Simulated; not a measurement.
# BaPd2As2 (P4/mmm): equation of state, part 4 of 4

Aim: the bulk modulus of BaPd2As2 (P4/mmm) from energies at several volumes around the relaxed one, with shape and atoms relaxed at each.

DFT PBE, scalar-relativistic, plane waves, PAW. The steps go on from the part before.

### Step 5. Scaling the volume by 1.040

Contents of input.yaml:

```yaml
crystal:
  lattice:
    - [4.4628517245, 0.0, 0.0]
    - [0.0, 4.4628517245, 0.0]
    - [0.0, 0.0, 5.9044948634]
  atoms:
    - { symbol: Ba, position: [0.0, 0.0, 0.0] }
    - { symbol: As, position: [0.5, 0.5, 0.7267908165] }
    - { symbol: As, position: [0.5, 0.5, 0.2732091835] }
    - { symbol: Pd, position: [0.5, 0.0, 0.5] }
    - { symbol: Pd, position: [0.0, 0.5, 0.5] }
basis:
  ecutwfc: 420
  ecutrho_ratio: 4
kpoints:
  mp_grid: { grid: [10, 10, 8] }
hamiltonian:
  xc: pbe
scf:
  occupations: { method: gaussian, width: 0.05 }
output:
  forces: true
  stress: true
  eigenvalues: true
relax:
  f_tol: 0.01
  max_steps: 40
  cell: { stress_tol: 0.1, fix: [volume] }
```

Run with:

```console
$ dft run input.yaml --threads 2 --pin off --max-ram 5120MiB --backend cpu --events-out ev --progress --plain --runs-dir out
```

Log:

```text
Warning: RAYON_NUM_THREADS=2 ignored (pool sized by the plan → 2); use --threads N
Engine: dft, aarch64-unknown-linux-gnu
Pseudopotentials: kind: paw
Pseudopotential: Ba, paw, valence charge 10, recommended cutoff 420 eV (normal), Ba.paw
Pseudopotential: As, paw, valence charge 15, recommended cutoff 420 eV (normal), As.paw
Pseudopotential: Pd, paw, valence charge 18, recommended cutoff 420 eV (normal), Pd.paw
Functional definition: PBE
  parameter kappa = 0.804
  parameter beta = 0.06672455060314922
  exchange = pbe_x(kappa = kappa, mu = beta*pi^2/3)
  correlation = pbe_c(beta = beta)
Crystal: 5 atoms, lattice volume = 117.600 Å³
Basis set: ecut = 420 eV, 2347 PW (Γ), exchange–correlation on 60×60×80 points (8 copies of the dense FFT grid, shifted against one another)
Bands: 46, of which v1, the nominal top of the filled ones, is band 38 counted from 1 (37 counted from 0)
Symmetry: 16 space group operations
Space group: P4/mmm (ITA 123), of the structure as read, at distance tolerance 4.9e-5 Å
k-points: 105 of 800
Non-local potential: Ba, projectors of the file, l = 0: 3, l = 1: 2, l = 2: 2, l = 3: 2
Non-local potential: As, projectors of the file, l = 0: 2, l = 1: 2, l = 2: 3, l = 3: 1
Non-local potential: Pd, projectors of the file, l = 0: 2, l = 1: 2, l = 2: 2, l = 3: 1
PAW form: soft (Blöchl's): semilocal exchange-correlation on the pseudo side does not see the compensation charge
PAW one-centre angular grid: Ba, 194 points (default); XC on 64 Gauss nodes
PAW one-centre angular grid: As, 590 points (default); XC on 64 Gauss nodes
PAW one-centre angular grid: Pd, 590 points (default); XC on 64 Gauss nodes
Initial density: superposition of atomic densities (neutral atoms: chi_scale 0, normalization atom), corrected by the library's trained network
Initial wavefunctions: pseudopotential atomic-orbital guess
Functional: x = pbe(κ = 0.804, μ = 0.2195149727645171), c = pbe(β = 0.06672455060314922)
SCF iter   1: F=—  HF=-29611.330303 eV  |F-HF|=—  |Δ(HF+E_count)|=         —  Δρ=6.36e-3  dr2=7.11e-2  ethr=1.77e-3  ⟨swp⟩=7.7  Hψ=20067  notcnv=0  defer=45
preconditioner: auto → Resta (q_TF=auto, 2.537 Å⁻¹)  ε∞=7.2  [insulator: Δε(μ)=0.065 eV  Ē_g=8.487 eV  σ=0.050 eV  W_gap=0.60  n_scr=28 (ndim 8)  ℏωp=21.1 eV  f_vac=0.009  D(μ)=1.18/eV (n_scr^D=2)  ε∞_Penn≈7.2]
SCF iter   2: F=—  HF=-29611.322941 eV  |F-HF|=—  |Δ(HF+E_count)|=   7.36e-3  Δρ=2.85e-3  dr2=1.06e-2  ethr=9.36e-5  ⟨swp⟩=2.0  Hψ=8011  notcnv=0  defer=229
SCF iter   3: F=—  HF=-29611.320520 eV  |F-HF|=—  |Δ(HF+E_count)|=   2.42e-3  Δρ=7.55e-4  dr2=1.68e-3  ethr=1.40e-5  ⟨swp⟩=2.0  Hψ=7874  notcnv=0  defer=229
SCF iter   4: F=—  HF=-29611.320193 eV  |F-HF|=—  |Δ(HF+E_count)|=   3.27e-4  Δρ=2.15e-4  dr2=1.56e-4  ethr=2.21e-6  ⟨swp⟩=2.1  Hψ=6138  notcnv=0  defer=229
SCF iter   5: F=—  HF=-29611.320161 eV  |F-HF|=—  |Δ(HF+E_count)|=   3.22e-5  Δρ=6.55e-5  dr2=7.70e-6  ethr=2.05e-7  ⟨swp⟩=2.0  Hψ=8322  notcnv=0  defer=229
SCF iter   6: F=—  HF=-29611.320096 eV  |F-HF|=—  |Δ(HF+E_count)|=   6.53e-5  Δρ=3.39e-5  dr2=1.61e-6  ethr=1.01e-8  ⟨swp⟩=2.0  Hψ=8008  notcnv=0  defer=229
SCF iter   7: F=—  HF=-29611.320096 eV  |F-HF|=—  |Δ(HF+E_count)|=   3.87e-9  Δρ=1.03e-5  dr2=1.94e-7  ethr=2.12e-9  ⟨swp⟩=2.3  Hψ=8067  notcnv=0  defer=229
SCF iter   8: F=-29611.320096 eV  HF=-29611.320096 eV  |F-HF|=1.93e-9  |Δ(HF+E_count)|=   3.32e-8  Δρ=2.18e-6  dr2=8.97e-9  ethr=1.32e-10  ⟨swp⟩=10.5  Hψ=23213  notcnv=0
SCF 1 converged in 8 iterations: F = -29611.320096 eV  dr2 = 8.97e-9
relax step   1: F+E_penalty+E_count = -29611.32009585 eV  Δ(F+E_penalty+E_count) = +0.000e0 eV  max|allowed force component| = 1.588e-1 eV/Å  Δτ_max = 0.0000 Å  P = -2.500 GPa  Ω = 117.600 Å³  fix = [volume]  reactions: volume -2.500 GPa  (8 SCF iters, dr2 threshold 1.00e-7 eV, accepted)
Initial density: handed on by an earlier stage of this run
Initial wavefunctions: those handed on with the density
iter 1 solved again at ethr=7.10e-7 eV; its pass at ethr=3.10e-3 eV (dr2=5.40e-4 eV) is discarded
SCF iter   1: F=—  HF=-29611.322721 eV  |F-HF|=—  |Δ(HF+E_count)|=         —  Δρ=8.13e-4  dr2=4.19e-4  ethr=7.10e-7  ⟨swp⟩=2.2  Hψ=22203  notcnv=0
preconditioner: auto → Kerker (q_TF=auto, 2.537 Å⁻¹)  [metal: Δε(μ)=0.046 eV  Ē_g=8.460 eV  σ=0.050 eV  W_gap=0.48  n_scr=28 (ndim 8)  ℏωp=21.1 eV  f_vac=0.008  D(μ)=1.21/eV (n_scr^D=2)]
SCF iter   2: F=—  HF=-29611.322620 eV  |F-HF|=—  |Δ(HF+E_count)|=   1.00e-4  Δρ=4.57e-4  dr2=1.55e-4  ethr=5.51e-7  ⟨swp⟩=1.7  Hψ=5362  notcnv=0
SCF iter   3: F=—  HF=-29611.322596 eV  |F-HF|=—  |Δ(HF+E_count)|=   2.49e-5  Δρ=7.39e-5  dr2=1.79e-5  ethr=2.03e-7  ⟨swp⟩=2.0  Hψ=8099  notcnv=0
SCF iter   4: F=—  HF=-29611.322590 eV  |F-HF|=—  |Δ(HF+E_count)|=   5.42e-6  Δρ=4.04e-5  dr2=6.67e-6  ethr=2.35e-8  ⟨swp⟩=2.0  Hψ=8016  notcnv=0
SCF iter   5: F=—  HF=-29611.322589 eV  |F-HF|=—  |Δ(HF+E_count)|=   1.43e-6  Δρ=1.64e-5  dr2=1.07e-6  ethr=8.78e-9  ⟨swp⟩=2.0  Hψ=6957  notcnv=0
SCF iter   6: F=-29611.322588 eV  HF=-29611.322588 eV  |F-HF|=7.03e-8  |Δ(HF+E_count)|=   1.73e-7  Δρ=6.20e-6  dr2=1.03e-7  ethr=6.58e-10  ⟨swp⟩=7.0  Hψ=21601  notcnv=0
SCF 2 converged in 6 iterations: F = -29611.322588 eV  dr2 = 1.03e-7
relax step   2: F+E_penalty+E_count = -29611.32258841 eV  Δ(F+E_penalty+E_count) = -2.493e-3 eV  max|allowed force component| = 1.349e-2 eV/Å  Δτ_max = 0.0166 Å  P = -2.118 GPa  Ω = 117.600 Å³  energy of the carried Pulay correction = +6.863e-18 eV  fix = [volume]  reactions: volume -2.118 GPa  (6 SCF iters, dr2 threshold 5.00e-7 eV, accepted)
iter 1 solved again at ethr=2.72e-9 eV; its pass at ethr=3.10e-3 eV (dr2=2.07e-6 eV) is discarded
SCF iter   1: F=—  HF=-29611.322669 eV  |F-HF|=—  |Δ(HF+E_count)|=         —  Δρ=5.83e-5  dr2=1.63e-6  ethr=2.72e-9  ⟨swp⟩=2.9  Hψ=23118  notcnv=0
preconditioner: auto → Resta (q_TF=auto, 2.537 Å⁻¹)  ε∞=7.2  [insulator: Δε(μ)=0.048 eV  Ē_g=8.457 eV  σ=0.050 eV  W_gap=0.50  n_scr=28 (ndim 8)  ℏωp=21.1 eV  f_vac=0.009  D(μ)=1.21/eV (n_scr^D=2)  ε∞_Penn≈7.2]
SCF iter   2: F=—  HF=-29611.322609 eV  |F-HF|=—  |Δ(HF+E_count)|=   5.96e-5  Δρ=3.15e-5  dr2=5.08e-7  ethr=2.15e-9  ⟨swp⟩=2.2  Hψ=8363  notcnv=0
SCF iter   3: F=—  HF=-29611.322609 eV  |F-HF|=—  |Δ(HF+E_count)|=   2.97e-8  Δρ=5.70e-6  dr2=4.29e-8  ethr=6.69e-10  ⟨swp⟩=2.4  Hψ=8179  notcnv=0
iter 4 did not close the SCF: its close was put off for the readings that it lacked (scf_convergence_deferred on its scf_iter line)
SCF iter   4: F=-29611.322609 eV  HF=-29611.322609 eV  |F-HF|=3.53e-10  |Δ(HF+E_count)|=   7.19e-9  Δρ=2.19e-6  dr2=7.32e-9  ethr=5.65e-11  ⟨swp⟩=2.0  Hψ=8373  notcnv=0
iter 5 did not close the SCF: its close was put off for the readings that it lacked (scf_convergence_deferred on its scf_iter line)
SCF iter   5: F=-29611.322609 eV  HF=-29611.322609 eV  |F-HF|=2.73e-10  |Δ(HF+E_count)|=   1.73e-9  Δρ=7.79e-7  dr2=8.52e-10  ethr=9.64e-12  ⟨swp⟩=2.0  Hψ=8191  notcnv=0
SCF iter   6: F=-29611.322609 eV  HF=-29611.322609 eV  |F-HF|=1.09e-11  |Δ(HF+E_count)|=  9.09e-11  Δρ=1.92e-7  dr2=4.58e-11  ethr=1.12e-12  ⟨swp⟩=3.0  Hψ=16446  notcnv=0
SCF 3 converged in 6 iterations: F = -29611.322609 eV  dr2 = 4.58e-11
relax step   3: F+E_penalty+E_count = -29611.32260925 eV  Δ(F+E_penalty+E_count) = -2.085e-5 eV  max|allowed force component| = 5.057e-5 eV/Å  Δτ_max = 0.0009 Å  P = -2.142 GPa  Ω = 117.600 Å³  fix = [volume]  reactions: volume -2.142 GPa  (6 SCF iters, dr2 threshold 1.14e-8 eV, accepted)
Initial wavefunctions: pseudopotential atomic-orbital guess (no wavefunctions were taken with the density)
iter 1 solved again at ethr=3.13e-6 eV; its pass at ethr=3.10e-3 eV (dr2=2.38e-3 eV) is discarded
SCF iter   1: F=—  HF=-29611.322661 eV  |F-HF|=—  |Δ(HF+E_count)|=         —  Δρ=3.39e-5  dr2=3.52e-8  ethr=3.13e-6  ⟨swp⟩=2.7  Hψ=31212  notcnv=0
eigensolver tolerance schedule: the retry pair's looser diagonalisation over-reported the residual by 67537.73 of it (diagonalisation noise at an unbounded share of the residual, at the tolerance the schedule requests for it); recorded, not acted on — ethr = c·dr2/N_el stays at c = 1.0e-1
preconditioner: auto → Kerker (q_TF=auto, 2.537 Å⁻¹)  [metal: Δε(μ)=0.048 eV  Ē_g=8.457 eV  σ=0.050 eV  W_gap=0.50  n_scr=28 (ndim 8)  ℏωp=21.1 eV  f_vac=0.009  D(μ)=1.21/eV (n_scr^D=2)]
SCF iter   2: F=—  HF=-29611.322612 eV  |F-HF|=—  |Δ(HF+E_count)|=   4.93e-5  Δρ=1.72e-5  dr2=8.49e-9  ethr=4.64e-11  ⟨swp⟩=4.0  Hψ=12710  notcnv=0
SCF iter   3: F=—  HF=-29611.322616 eV  |F-HF|=—  |Δ(HF+E_count)|=   3.70e-6  Δρ=1.74e-6  dr2=2.07e-10  ethr=1.12e-11  ⟨swp⟩=2.0  Hψ=7247  notcnv=0
iter 4 did not close the SCF: its close was put off for the readings that it lacked (scf_convergence_deferred on its scf_iter line)
SCF iter   4: F=-29611.322616 eV  HF=-29611.322616 eV  |F-HF|=6.91e-11  |Δ(HF+E_count)|=   3.60e-8  Δρ=1.98e-7  dr2=2.29e-11  ethr=1.00e-12  ⟨swp⟩=1.8  Hψ=5142  notcnv=0
iter 5 did not close the SCF: its close was put off for the readings that it lacked (scf_convergence_deferred on its scf_iter line)
SCF iter   5: F=-29611.322616 eV  HF=-29611.322616 eV  |F-HF|=3.64e-12  |Δ(HF+E_count)|=  8.37e-11  Δρ=8.09e-8  dr2=7.52e-12  ethr=1.00e-12  ⟨swp⟩=1.1  Hψ=4847  notcnv=0
iter 6 did not close the SCF: its close was put off for the readings that it lacked (scf_convergence_deferred on its scf_iter line)
SCF iter   6: F=-29611.322616 eV  HF=-29611.322616 eV  |F-HF|=1.46e-11  |Δ(HF+E_count)|=  7.28e-12  Δρ=3.13e-8  dr2=1.98e-12  ethr=1.00e-12  ⟨swp⟩=1.2  Hψ=4855  notcnv=0
iter 7 did not close the SCF: its close was put off for the readings that it lacked (scf_convergence_deferred on its scf_iter line)
SCF iter   7: F=-29611.322616 eV  HF=-29611.322616 eV  |F-HF|=7.28e-12  |Δ(HF+E_count)|=  1.09e-11  Δρ=1.13e-8  dr2=4.26e-13  ethr=1.00e-12  ⟨swp⟩=1.1  Hψ=4843  notcnv=0
SCF iter   8: F=-29611.322616 eV  HF=-29611.322616 eV  |F-HF|=3.64e-12  |Δ(HF+E_count)|=  3.64e-12  Δρ=2.60e-9  dr2=1.12e-14  ethr=1.00e-12  ⟨swp⟩=3.1  Hψ=13846  notcnv=0
SCF 4 converged in 8 iterations: F = -29611.322616 eV  dr2 = 1.12e-14
relax step   4: F+E_penalty+E_count = -29611.32261575 eV  Δ(F+E_penalty+E_count) = -6.500e-6 eV  max|allowed force component| = 3.653e-5 eV/Å  Δτ_max = 0.0000 Å  P = -2.142 GPa  Ω = 117.600 Å³  fix = [volume]  reactions: volume -2.142 GPa  stress off target by 7.08e-3 GPa on what of the cell is left free  SCF on the basis re-selected at this cell (its energy is not comparable with the rows above)  (8 SCF iters)
basis re-selected at this cell: Δ(F+E_penalty+E_count) = -6.500e-6 eV, ΔP = +0.000 GPa vs the last step (what re-selecting the basis moved, of the pressure what is left beyond the Pulay correction that the steps carried, after the strain that the cell walked since its last selection, with what the two solves' SCF thresholds leave and, on support functions, any second-order correction that the steps lacked; it is no measure of the basis error at this ecutwfc). This SCF's stress stands 7.08e-3 GPa from its target on what of the cell is left free (relax.cell.stress_tol is 1.00e-1 GPa) and its largest allowed force component is 3.65e-5 eV/Å (relax.f_tol is 1.00e-2 eV/Å): within both
SCF converged after 8 iterations
Free energy (F): -29611.322616 eV
Harris-Foulkes:  -29611.322616 eV  (|F-HF|=3.64e-12)
Internal energy: -29611.321109 eV  (E = F + TS)
E sigma→0 (E₀):  -29611.321862 eV
Entropy (-TS):   -0.001507 eV (-0.301 meV/atom)
Fermi energy:    11.830826 eV
--- Per-component energies (eV) ---
  E_band       = -992.849274
  E_kinetic    = 1403.061193
  E_local      = -10427.206009  (includes V_loc(G=0)·N_el)
  E_nonlocal   = -847.785625
  E_hartree    = 4915.828820
  E_xc         = -664.032597
  E_vxc        = -717.631733  (∫ρ·V_xc dr)
  E_paw        = -16399.350306  (= ΣΔE_a)
  E_vpaw       = -234.945160  (= ΣTr[D̂ρ^β])
  E_aug_tail   = 0.000415  (compensation charges beyond the density's cutoff)
  E_ewald      = -7591.836999
  E_smearing   = -0.001507  (= −TS)
  E_closure    = 0.000000  (closes the sum)
  Σ components = -29611.322616   (vs F -29611.322616, Δ=0.00e0)
--- Forces (eV/Å), atoms counted from 1 ---
  atom   1  Ba    -0.00000000     0.00000000     0.00000000
  atom   2  As     0.00000000     0.00000000    -0.00003653
  atom   3  As     0.00000000     0.00000000     0.00003653
  atom   4  Pd    -0.00000000    -0.00000000    -0.00000000
  atom   5  Pd     0.00000000     0.00000000     0.00000000
  max |Σ_I F_I| component: 2.17e-19 eV/Å
--- Stress (GPa, compression-positive) ---
       -2.145336      -0.000000      -0.000000
       -0.000000      -2.145336      -0.000000
       -0.000000      -0.000000      -2.134718
  P = ⅓ Tr σ = -2.1418 GPa (-21.418 kbar)
--- Band table (eV; the first three rows and the last of 105) ---
  k-point 0: bands = ["-72.1370", "-72.1317", "-38.0794", "-38.0794", "-37.9838", "-37.9751", "-37.6031", "-37.6031", "-23.7740", "-23.7328", "-23.7328", "-23.7130", "-23.7130", "-23.7073", "-23.6655", "-23.6620", "-23.6606", "-23.6583", "-15.9994", "-1.2621", "-1.1609", "-1.1609", "-0.7358", "2.7102", "6.0668", "7.5729", "7.5729", "8.4564", "8.6429", "9.5108", "9.5108", "9.5312", "9.9222", "9.9222", "10.1015", "10.2080", "11.0378", "13.1306", "14.0450", "14.1727", "14.1727", "15.6475", "15.9563", "16.0302", "16.4816", "17.0742"]
  k-point 1: bands = ["-72.1370", "-72.1317", "-38.0794", "-38.0794", "-37.9838", "-37.9751", "-37.6031", "-37.6031", "-23.7731", "-23.7326", "-23.7326", "-23.7133", "-23.7133", "-23.7082", "-23.6655", "-23.6620", "-23.6606", "-23.6583", "-15.9993", "-1.3146", "-1.1613", "-1.1613", "-0.6423", "2.5345", "6.3148", "7.5787", "7.5787", "8.4573", "8.6790", "9.5039", "9.5039", "9.5593", "9.9399", "9.9399", "10.1534", "10.2100", "11.0378", "13.0570", "13.9293", "14.0948", "14.0948", "15.0385", "16.0112", "16.2305", "16.2683", "16.7563"]
  k-point 2: bands = ["-72.1370", "-72.1317", "-38.0794", "-38.0794", "-37.9838", "-37.9751", "-37.6031", "-37.6031", "-23.7709", "-23.7320", "-23.7320", "-23.7139", "-23.7139", "-23.7104", "-23.6655", "-23.6621", "-23.6605", "-23.6584", "-15.9990", "-1.4056", "-1.1623", "-1.1623", "-0.4377", "2.1500", "6.8907", "7.5926", "7.5926", "8.4593", "8.7653", "9.4973", "9.4973", "9.6307", "9.9714", "9.9714", "10.2161", "10.3253", "11.0378", "12.8727", "13.3136", "13.9416", "13.9416", "14.5461", "15.8915", "15.9606", "15.9666", "16.5698"]
  k-point 104: bands = ["-72.1344", "-72.1344", "-38.1075", "-38.0507", "-37.9792", "-37.9792", "-37.6298", "-37.5791", "-23.7672", "-23.7333", "-23.7333", "-23.7143", "-23.7143", "-23.7140", "-23.6634", "-23.6629", "-23.6603", "-23.6587", "-15.9672", "-1.4165", "-1.4165", "-1.1203", "0.4282", "1.4435", "6.5322", "6.5322", "8.8375", "8.9346", "9.0913", "9.0913", "9.5284", "9.5949", "9.5949", "10.0634", "10.0634", "10.1532", "10.3087", "11.6311", "11.6311", "13.0149", "13.5524", "16.5377", "17.1850", "17.1850", "17.6986", "17.8977"]
--- Relaxed structure (3 steps of the walk, 3 accepted, 1 SCFs on fresh bases) ---
  F+E_penalty+E_count = -29611.32261575 eV   max|allowed force component| = 3.653e-5 eV/Å   (the final SCF, on the basis selected at the relaxed cell)
  cell:  # Å, volume = 117.6001 Å³
    - [4.456415032265677, 5.482354025975044e-36, 0.0]
    - [5.482354025975044e-36, 4.456415032265677, 0.0]
    - [0.0, 0.0, 5.921563678946106]
  atoms:
    - { symbol: Ba, position: [-1.3163866983332923e-34, 1.5150500001626925e-35, 0.0] }
    - { symbol: As, position: [0.49999999999999994, 0.49999999999999994, 0.7241341552778243] }
    - { symbol: As, position: [0.49999999999999994, 0.49999999999999994, 0.27586584472217573] }
    - { symbol: Pd, position: [0.49999999999999994, -4.960261057556298e-35, 0.5] }
    - { symbol: Pd, position: [-2.417337079536357e-35, 0.49999999999999994, 0.5] }
```

Run time: 60 s. Hardware: 2 threads of Arm Neoverse V2, shared host; peak memory 0.7 GiB.

Step by step:

```csv
step,energy from step 1 (meV/atom),largest force component (eV/Å),pressure (GPa),volume (Å³/atom)
1,0.0,0.159,-2.50,23.520
2,-0.5,0.013,-2.12,23.520
3,-0.5,0.000,-2.14,23.520
4,-0.5,0.000,-2.14,23.520
```

Step 1 is the start. Step 4 repeats the geometry before it on a plane-wave basis chosen anew for the final cell, which leaves the energy as it was.

In short: volume 23.520 Å³/atom, pressure -2.14 GPa, a metal on this mesh.

### Step 6. The fit

Energies have the smearing extrapolated to zero and count from the lowest point.

```csv
volume (Å³/atom),energy (meV/atom),pressure (GPa),gap (eV)
21.711,4.41,1.52,metal
22.163,1.34,0.81,metal
22.615,0.00,-0.01,metal
23.068,1.56,-1.11,metal
23.520,6.19,-2.14,metal
```

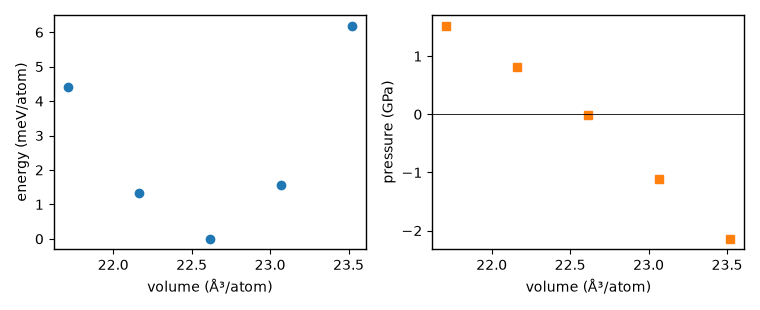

Energy and pressure against volume.

### Step 7. Summary of results

The summary covers parts 1 to 4.

```
quantity                    value
     fit  poor, no modulus quoted
```

What this shows: The points don't follow one smooth curve, or give an unlikely pressure derivative, as when the electronic state or the structure changes between volumes; no modulus is quoted. These are values at 0 K without zero-point motion.
